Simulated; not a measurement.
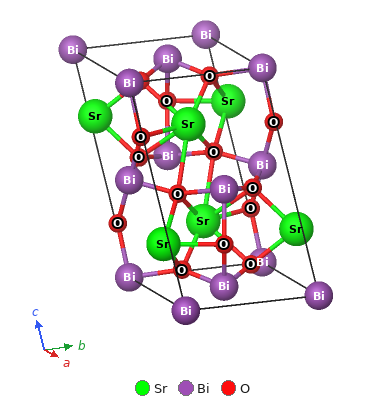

This ball-and-stick model is shown slightly off an axis. Atoms at the boundary of the conventional unit cell (the box) are drawn once for each face, edge or corner they touch.

SrBiO3, space group P2_1/c (No. 14), a = 5.948 Å, b = 6.128 Å, c = 10.362 Å, α = 90.00°, β = 124.94°, γ = 90.00°. The structure was taken from a structure listed in the Materials Project. Earlier steps of the study, as a rule a relaxation of our own, may have changed the cell and positions, so they can lie some per cent off the listed ones. An electronic-structure calculation with the program was run on it.

This one geometry was computed with an electronic-structure code (DFT, plane waves, PAW) at five levels of theory: PBE, r2SCAN, PBE0, PBE with spin-orbit coupling and HSE06. It was relaxed beforehand with r2SCAN.

Which level gives the highest pressure at this volume, and what does that say about its equilibrium volume?

Answer. Highest: PBE (3.8 GPa) and PBE with spin-orbit coupling (4.0 GPa), which points to the largest equilibrium volume. Lowest, with the smallest volume: PBE0 (-1.3 GPa) and HSE06 (-1.2 GPa). Levels within 0.5 GPa of each other can't be told apart.

How does the band gap change with the level of theory?

Answer. PBE with spin-orbit coupling: a gap of 0.47 eV, indirect; PBE: a gap of 0.56 eV, indirect; r2SCAN: a gap of 0.73 eV, indirect; HSE06: a gap of 1.22 eV, indirect; PBE0: a gap of 1.89 eV, indirect.

Collect the results in a table.

Answer.
| level | cutoff (eV) | k-mesh of the run's cell | gap (eV) | pressure (GPa) |
| --- | --- | --- | --- | --- |
| PBE | 420 | 6×4×4 | 0.56 | 3.8 |
| r2SCAN | 500 | 6×4×4 | 0.73 | 0.0 |
| PBE0 | 420 | 4×2×2 | 1.89 | -1.3 |
| PBE with spin-orbit coupling | 420 | 6×4×4 | 0.47 | 4.0 |
| HSE06 | 420 | 4×2×2 | 1.22 | -1.2 |

Gaps are taken on the k-mesh, the band path or extra points of each run.

Time and hardware: 5 timed runs behind this (inputs of 20 atoms) took 12 s to 1.8 min of wall time each (median 21 s), on one NVIDIA H100 GPU, with 2 threads of AMD EPYC 7R13 (Zen 3). For example: PBE band structure, 12 s; r2SCAN single point, 16 s; PBE0 single point, 87 s; HSE06 single point, 1.8 min. Each time covers all that its run computed. The hosts were shared, and the program was a development build.
